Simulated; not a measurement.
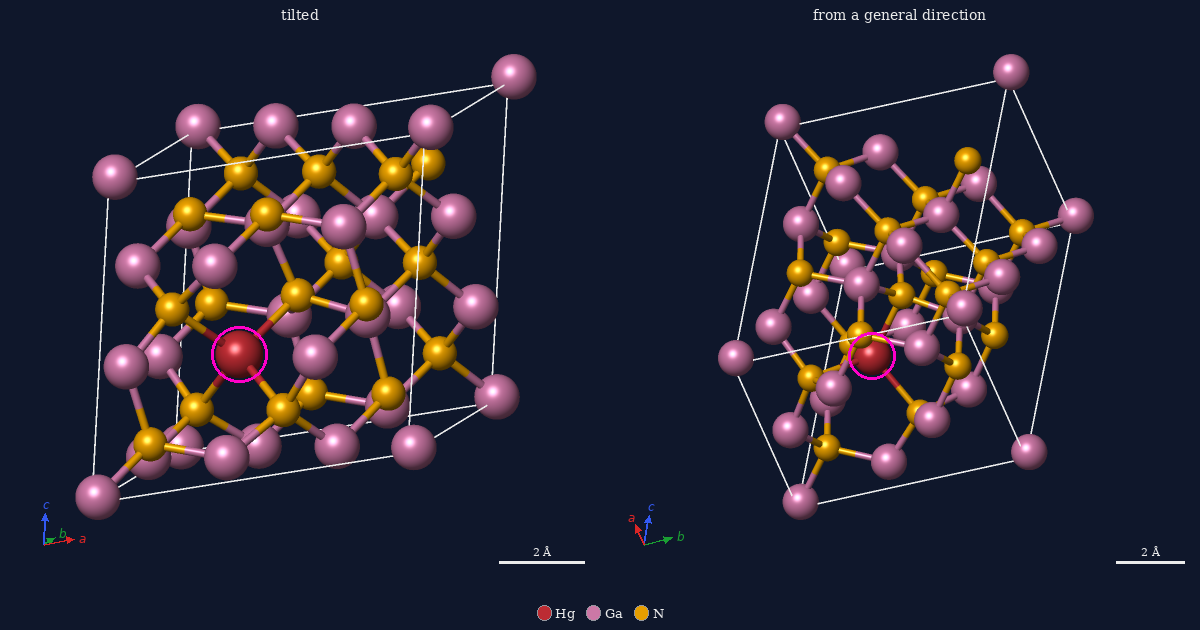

The image is a ball-and-stick drawing of a crystal, viewed slightly off an axis and from a general direction. Atoms at the boundary of the supercell (the box) are drawn once for each face, edge or corner they touch. The host is GaN, in a cell of 36 sites, and the cell carries a charge of -1. A ring marks the defect's site.

> Identify the point defect.

Mercury on a gallium site (a substitutional impurity). It is bonded to four N in a tetrahedral arrangement at about 2.2 Å.

The atoms were relaxed in the host's cell with DFT PBEsol, scalar-relativistic, plane waves, PAW.

Cost: the PBEsol relaxation behind this (36 atoms in its input) took 25 s on 8 threads of Arm Neoverse V1, with a peak memory of 1 GiB. The machine was shared with other jobs. The program was a development build.
